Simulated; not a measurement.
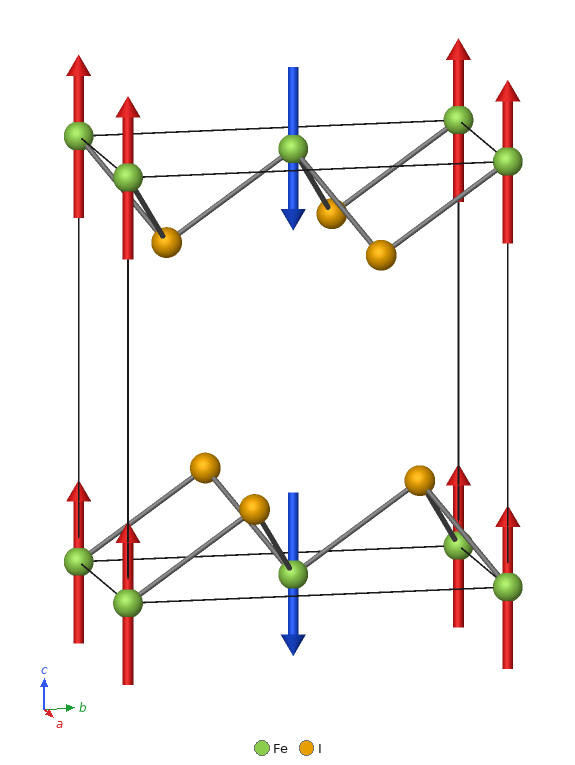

Ball-and-stick drawing of the structure, looking slightly off an axis. The wireframe shows the cell (the run's own, in a reduced setting). Arrows are the site magnetic moments above 0.25 μB (those induced on non-metal atoms are left out); longer means larger, and red and blue are up and down (without spin-orbit coupling the axis itself is arbitrary).

This is the state reached for FeI$_{2}$. Method used: DFT PBE, scalar-relativistic, plane waves, PAW. It ran with a kinetic-energy cutoff of 420 eV, k-points about 0.18 Å⁻¹ apart, Gaussian smearing of 0.05 eV, collinear spins.

**Read the magnetic state from the picture.**

Antiferromagnetic (within this cell). Site moments: 1 Fe +3.4 μB and 1 Fe −3.4 μB. The net spin moment of the whole cell is 0.0 μB.

The cell started as a structure as deposited in the Crystallography Open Database. Earlier steps of the study, as a rule a relaxation of our own, may have changed the cell and positions, so they can lie some per cent off the listed ones. The program was used for an electronic-structure calculation on it.

Time and hardware: the PBE single point behind this (6 atoms in its input) took 42 s on 4 threads of Intel Xeon Platinum 8488C (Sapphire Rapids), with a peak memory of 1.8 GiB. The host was shared, so the time is rough. The program was a development build.
